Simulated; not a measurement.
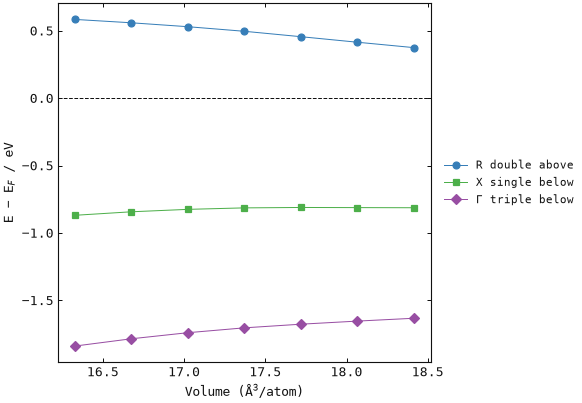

Levels at named k points against volume, from the Fermi level of each run. Each is named by its point, its degeneracy (spin aside) and its side of the Fermi level at the middle volume, where it is the nearest level on that side.

System: CsCl-type ZrOs, space group Pm-3m, 2 atoms in the cell. The cell is scaled at fixed shape and fractional positions; at the middle volume, cubic a = 3.263 Å. Level of theory: PBE, built-in PAW, no spin polarisation, no spin-orbit coupling, 8×8×8 k mesh, 420 eV cutoff, Fermi-Dirac smearing of 0.05 eV.

How does each level move against the Fermi level from 16.33 Å³/atom to 18.41 Å³/atom?

Answer. R double above goes from +0.58 to +0.38 eV, X single below goes from −0.87 to −0.81 eV and Γ triple below goes from −1.84 to −1.63 eV.

Does any of these levels cross the Fermi level?

Answer. No: each stays on its side over the whole range; the nearest approach is 0.38 eV.

```
       volume  R double above (eV)  X single below (eV)  Γ triple below (eV)
16.33 Å³/atom                 0.58                −0.87                −1.84
16.68 Å³/atom                 0.56                −0.84                −1.78
17.02 Å³/atom                 0.53                −0.82                −1.74
17.37 Å³/atom                 0.50                −0.81                −1.70
17.72 Å³/atom                 0.46                −0.81                −1.68
18.07 Å³/atom                 0.41                −0.81                −1.65
18.41 Å³/atom                 0.38                −0.81                −1.63
```

Spin-orbit coupling is left out, which matters for Os. The Fermi level is that of this mesh and smearing. The pressure runs from 19 to −8 GPa along the series.

Cost: 7 timed runs behind this (PBE single point; inputs of 2 atoms) took 0.75 to 1.1 s of wall time each (median 0.78 s), on 2 threads of Arm Neoverse V1. Launch command: `dft run input.yaml --threads 2 --pin off --max-ram 5120MiB --backend cpu --events-out ev --progress --plain --runs-dir out`. The hosts were shared with other jobs. The program was a development build.
